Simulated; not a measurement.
Fe

```
Fe
1.0
     2.77056    0.00000    0.00000
     0.00000    2.77056    0.00000
     0.00000    0.00000    2.88600
Fe
2
Direct
  0.00000 0.00000 0.00000
  0.50000 0.50000 0.50000
```

Space group I4/mmm; computed pressure about −3 GPa in this cell; spin-polarised.

Computed with an electronic-structure code, Kohn-Sham DFT of a periodic cell, PBEsol, built-in PAW.

Core electrons are frozen (PAW), and the valence fields are smoothed inside the atomic spheres.

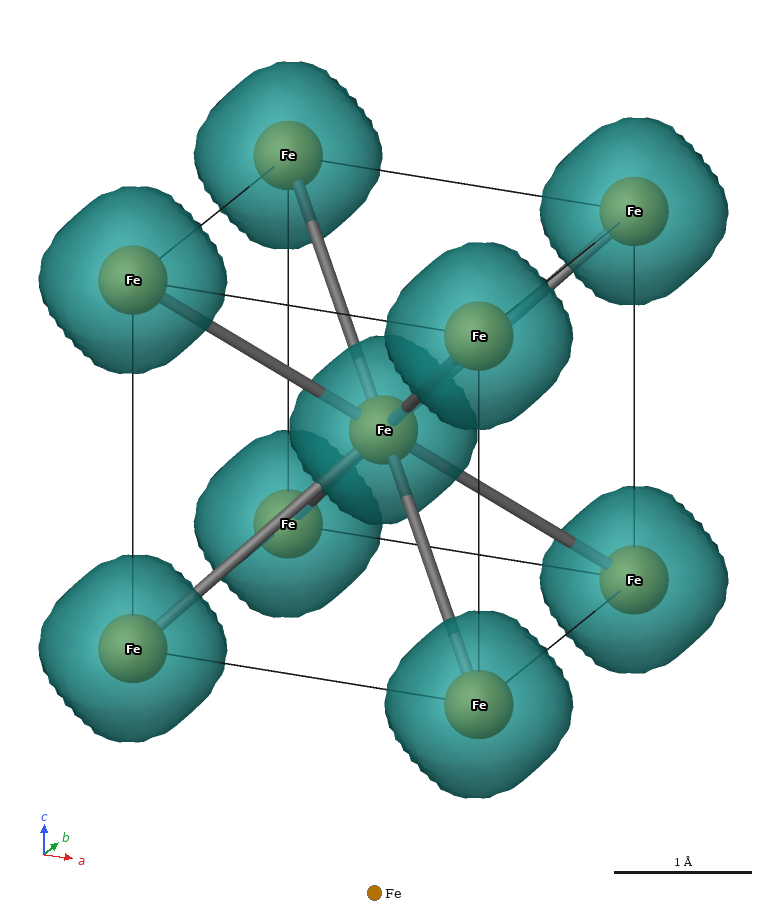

Figure 1. Isosurfaces of the spin density at +0.5 (teal) and −0.5 e/Å³ (pink), seen at an oblique angle. Sticks mark near contacts.

**Which atoms carry the moments, and with what signs?**

The spin density sits on Fe: +2.2 μB (×2) in one cell of 2 atoms: parallel moments, as they must be, since the calculation's own cell holds one magnetic site. The cell of the calculation (1 atoms) carries 2.2 μB of net spin moment. Only one sign reaches the isovalue.

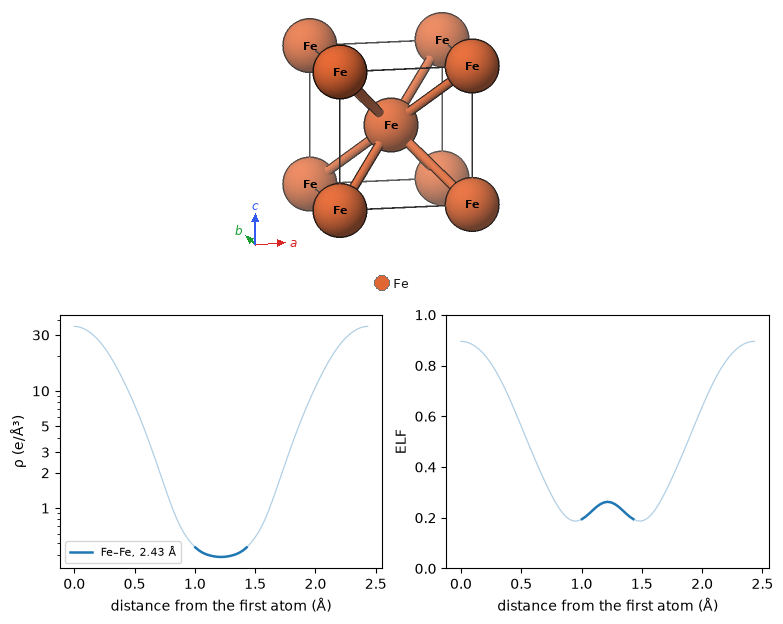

Figure 2. Valence pseudo-density and ELF along straight lines between neighbouring atoms. Thin, pale parts lie inside the atomic spheres. The structure is drawn too.

**What can be read from the curves?**

Fe–Fe (2.43 Å): the density is about 0.38 e/Å³ at the midpoint; the ELF is about 0.25 at the midpoint; no localised pair shows between them.

**Does the calculation make it a metal, or give it a gap?**

It has no gap at the Fermi level at this level of theory.

Cost: the PBEsol single point behind this needed 3 s (wall time) on 2 threads of Arm Neoverse V1, with a peak memory of 0.29 GiB. The command was `dft run input.yaml --threads 2 --pin off --max-ram 5632MiB --backend cpu --events-out ev --progress --plain --runs-dir out`. The host was shared, so the time is rough. The program was a development build.
